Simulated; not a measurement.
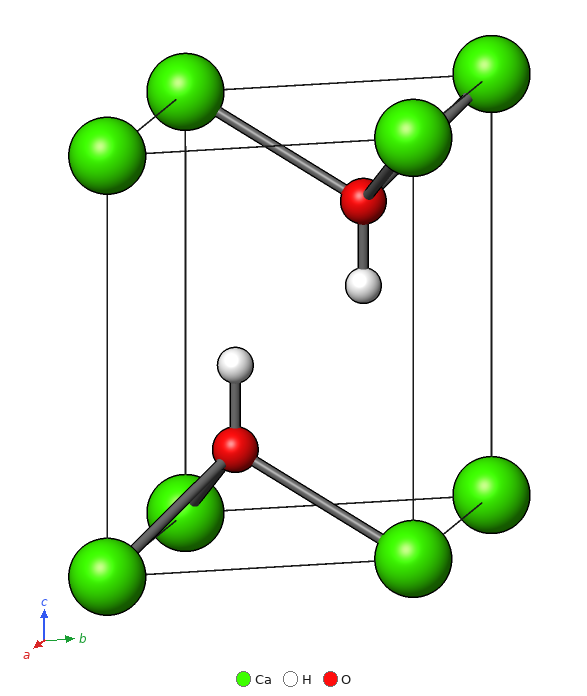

The figure gives a ball-and-stick picture of the atoms, viewed slightly off an axis. The conventional unit cell is drawn as a box.

Sticks mark Ca–O up to 2.98 Å, H–O up to 1.27 Å (cut-off distances).

Count the atoms and give the formula.

Answer. CaH$_{2}$O$_{2}$. The cell holds 1 Ca, 2 H, 2 O, counting shared atoms by their share.

What is the Hermann-Mauguin symbol of the space group?

Answer. P-3m1 (No. 164), with Ca on 1a, H on 2d and O on 2d.

Does the bonding give isolated units, chains, sheets or a framework?

Answer. The contacts within bonding distance build CaH2O2 layers parallel to (001).

Source of the structure: a structure based on an entry of the Crystallography Open Database. The structure drawn was relaxed with DFT PBE+D3(BJ), scalar-relativistic, plane waves, PAW.

Time and hardware: the PBE+D3(BJ) cell relaxation behind this (5 atoms in its input) took 22 s on one thread of Arm Neoverse V2, with a peak memory of 0.35 GiB. The host was shared, so the time is rough. The program was a development build.
